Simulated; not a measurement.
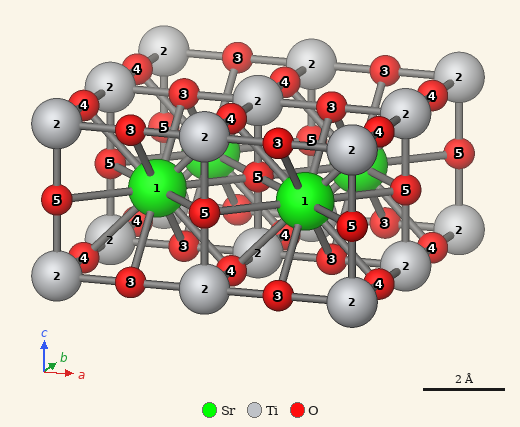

This is solid SrTiO₃ (set up in Pm-3m). A ball-and-stick model of the cell of the calculation, repeated 2 × 2 × 1 with one cell outlined, seen slightly off an axis.

Method: DFT PBEsol, scalar-relativistic, plane waves, PAW. (plane-wave cutoff 420 eV; k-point mesh 8 × 8 × 8; occupations gaussian; smearing width 0.02 eV; no spin polarisation)

Change: All lengths are scaled by +1.0 % (volume +3.0 %), the atoms keeping their fractional coordinates. No relaxation follows.

The input:
```yaml
crystal:
  lattice:
    - [3.9296488765, 0.0, 0.0]
    - [0.0, 3.9296488765, 0.0]
    - [0.0, 0.0, 3.9296488765]
  atoms:
    - { symbol: Sr, position: [0.5, 0.5, 0.5] }
    - { symbol: Ti, position: [0.0, 0.0, 0.0] }
    - { symbol: O, position: [0.5, 0.0, 0.0] }
    - { symbol: O, position: [0.0, 0.5, 0.0] }
    - { symbol: O, position: [0.0, 0.0, 0.5] }
basis:
  ecutwfc: 420
kpoints:
  mp_grid: { grid: [8, 8, 8] }
hamiltonian:
  xc: pbesol
scf:
  occupations: { method: gaussian, width: 0.02 }
output:
  forces: true
  stress: true
  eigenvalues: true
```

Run as
```bash
dft run input.yaml --threads 2 --pin off --max-ram 5120MiB --backend cpu --events-out ev --progress --plain --runs-dir out
```

Q: What is the effect?

A: Energy change: +5.8 meV per atom. Pressure: 0.0 GPa before, −5.2 GPa after. All forces vanish by symmetry. Near-neighbour distances before and after: O–Sr 2.751 → 2.779 Å, O–Ti 1.946 → 1.965 Å. The space group stays Pm-3m (No. 221).

Cost: of two timed runs behind this (PBEsol single point; inputs of 5 atoms), the shorter took 1.9 s of wall time and the longer 25 s, on 2 threads of Arm Neoverse V1. The hosts were shared, so the times are rough. The program was a development build.
